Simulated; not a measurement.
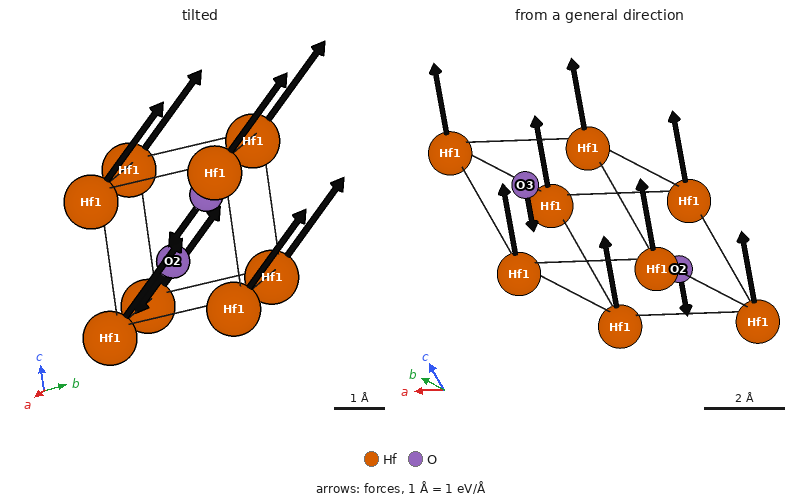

View slightly off an axis and from a general direction, drawn as a spheres-only model. Thin lines show the simulation cell, with boundary atoms drawn in all their periodic places. The arrows are the computed forces on the atoms.

System: HfO2. Calculation details: DFT r2SCAN, scalar-relativistic, plane waves, PAW; E_cut = 500 eV, k-point mesh 8×8×8, Gaussian smearing of 0.05 eV, no spin polarisation.

Are the atoms in equilibrium?

Answer. No. The atoms still feel forces of up to about 2.1 eV/Å, far above a usual threshold of 0.01 to 0.03 eV/Å.

Which atom feels the largest force?

Answer. Hf1, about 2.1 eV/Å.

Mean force by element?

Answer. Mean magnitudes: about Hf 2.1 eV/Å, O 1 eV/Å.

The structure was taken from a structure as deposited in the Crystallography Open Database. The cell was then strained or its atoms displaced on purpose. It went into a calculation with the program.

The r2SCAN single point behind this (3 atoms in its input) took 4.7 s (wall time) on one thread of Intel Xeon 6975P-C (Granite Rapids), with a peak memory of 0.5 GiB. The host was shared, so the time is rough. The program was a development build.
